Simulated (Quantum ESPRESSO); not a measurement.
**A series of single points on SiC**

System: SiC (2 atoms in the cell).
Method: Kohn-Sham DFT of a periodic cell, PBE, SSSP 1.3 efficiency PBE, no spin polarisation (Quantum ESPRESSO 7.5).

The 7 runs differ only in the geometry, by an even scaling of the cell at fixed fractional positions. The structure derives from an entry of the Crystallography Open Database.

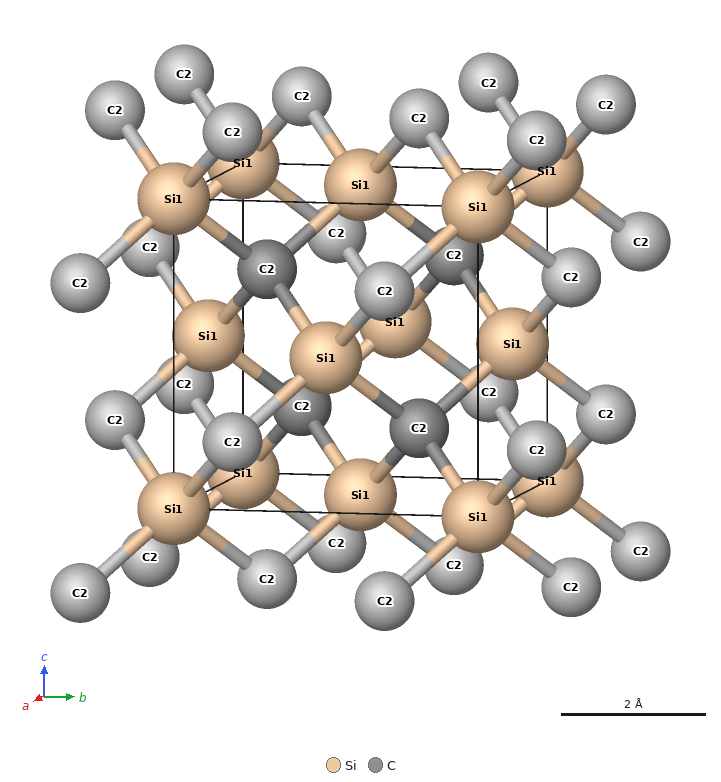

Figure 1. The structure of run 4 (ball-and-stick view of the cell 4 times as large as that of the calculation, set on its symmetry axes, seen slightly off an axis; neighbours outside the cell are drawn fainter; atoms are numbered from 1 in the order of the input).

**Input of run 4**
```
&CONTROL
  calculation = 'scf'
  prefix = 'pwscf'
  outdir = './tmp'
  pseudo_dir = './pseudo'
  tprnfor = .true.
  tstress = .true.
  disk_io = 'low'
/
&SYSTEM
  ibrav = 0
  nat = 2
  ntyp = 2
  ecutwfc = 55
  ecutrho = 440
  nbnd = 9
  occupations = 'smearing'
  smearing = 'fd'
  degauss = 0.00367493
/
&ELECTRONS
  conv_thr = 4d-10
  electron_maxstep = 120
  mixing_beta = 0.5
/
ATOMIC_SPECIES
Si    28.0850 Si.pbe-n-rrkjus_psl.1.0.0.UPF
C     12.0110 C.pbe-n-kjpaw_psl.1.0.0.UPF
CELL_PARAMETERS angstrom
   0.0000000000    2.1790000000    2.1790000000
   2.1790000000    0.0000000000    2.1790000000
   2.1790000000    2.1790000000    0.0000000000
ATOMIC_POSITIONS crystal
Si     0.0000000000    0.0000000000    0.0000000000
C      0.7500000000    0.7500000000    0.7500000000
K_POINTS automatic
10 10 10 0 0 0
```

**File pp_density.in of run 4**
```
&INPUTPP
  prefix = 'pwscf'
  outdir = './tmp'
  filplot = 'density.dat'
  plot_num = 0
/
&PLOT
  nfile = 1
  filepp(1) = 'density.dat'
  iflag = 3
  output_format = 6
  fileout = 'density.cube'
/
```

**File pp_potential.in of run 4**
```
&INPUTPP
  prefix = 'pwscf'
  outdir = './tmp'
  filplot = 'potential.dat'
  plot_num = 11
/
&PLOT
  nfile = 1
  filepp(1) = 'potential.dat'
  iflag = 3
  output_format = 6
  fileout = 'potential.cube'
/
```

Command:
```bash
OMP_NUM_THREADS=1 pw.x -in pw.in > pw.out
OMP_NUM_THREADS=1 pp.x -in pp_density.in > pp_density.out
OMP_NUM_THREADS=1 pp.x -in pp_potential.in > pp_potential.out
```

Run 6 has the same physical settings and fractional positions; its lattice vectors (Å) are:
```
   0.000000    2.207674    2.207674
   2.207674    0.000000    2.207674
   2.207674    2.207674    0.000000
```

**Results, with one run withheld**

| run | volume per atom (Å³) | free energy per atom, from the lowest run given (meV) | pressure (GPa) | gap on the mesh (eV) |
| --- | --- | --- | --- | --- |
| 1 | 9.725 | 44.57 | 19.25 | 1.30 |
| 2 | 9.932 | 23.39 | 13.47 | 1.32 |
| 3 | 10.139 | 9.33 | 8.22 | 1.34 |
| 4 | 10.346 | 1.74 | 3.46 | 1.36 |
| 5 | 10.553 | 0.00 | −0.86 | 1.37 |
| 6 | 10.760 | ? | ? | ? |
| 7 | 10.967 | 11.99 | −8.33 | 1.41 |

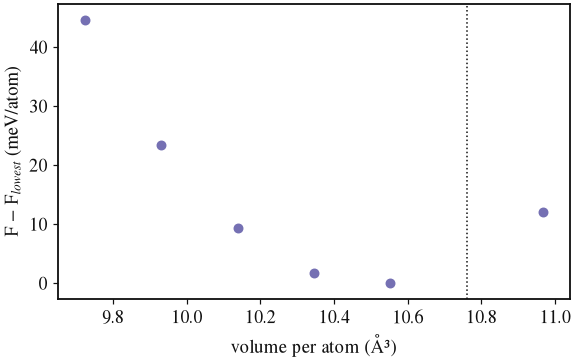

Figure 2. Free energy per atom of the runs given; the dotted line marks run 6.

Fit the runs given and predict run 6.

A cubic polynomial in V^(−2/3) (the Birch–Murnaghan form), fitted to the 6 runs given, misses them by under 0.01 meV per atom. With x = V^(−2/3) − 0.21174 Å⁻², it reads F = 4.03 + 2441.2 x + 3.6103e+05 x² − 67116 x³ (meV per atom). At run 6 it gives 3.58 meV per atom, and the run itself gives 3.58. The slope of the fit gives a pressure −dF/dV of −4.70 GPa there, and the run prints −4.78 GPa. The two needn't agree exactly: the fit is approximate, and the printed stress carries an error of its own. The fit has its minimum at 10.514 Å³ per atom, where V d²F/dV² gives 213 GPa: the bulk modulus at this level, since symmetry fixes the shape and the positions. The gap on the mesh goes, without turning, from 1.30 eV in run 1 to 1.41 eV in run 7; run 6 has 1.39 eV. These are gaps of this functional on this mesh, which can miss the band edges; they aren't the measured gap.

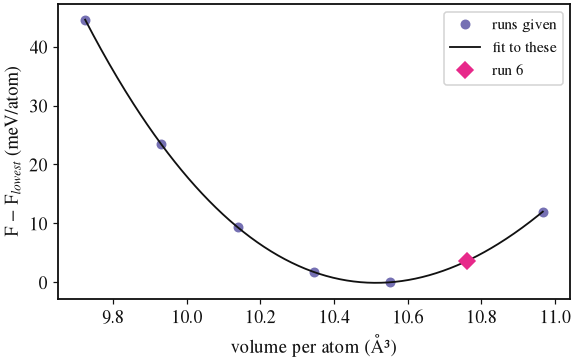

Figure 3. The fit and the withheld run.

**Some lines of the output (run 6)**
```
[...]
     number of k points=    47  Fermi-Dirac smearing, width (Ry)=  0.0037
     total energy              =     -29.78407802 Ry
     total energy              =     -29.88879800 Ry
     total energy              =     -29.89248391 Ry
     total energy              =     -29.89264656 Ry
     total energy              =     -29.89271314 Ry
     total energy              =     -29.89271476 Ry
     total energy              =     -29.89271477 Ry
     total energy              =     -29.89271479 Ry
     the Fermi energy is     9.6977 ev
!    total energy              =     -29.89271479 Ry
     The total energy is F=E-TS. E is the sum of the following terms:
     Computing stress (Cartesian axis) and pressure
          total   stress  (Ry/bohr**3)                   (kbar)     P=      -47.79
```

Run times: 7 timed runs behind this (PBE single point; inputs of 2 atoms) took 7.3 to 12 s of wall time each (median 8.3 s), on one thread of Intel Xeon 6975P-C (Granite Rapids). The hosts were shared with other jobs.
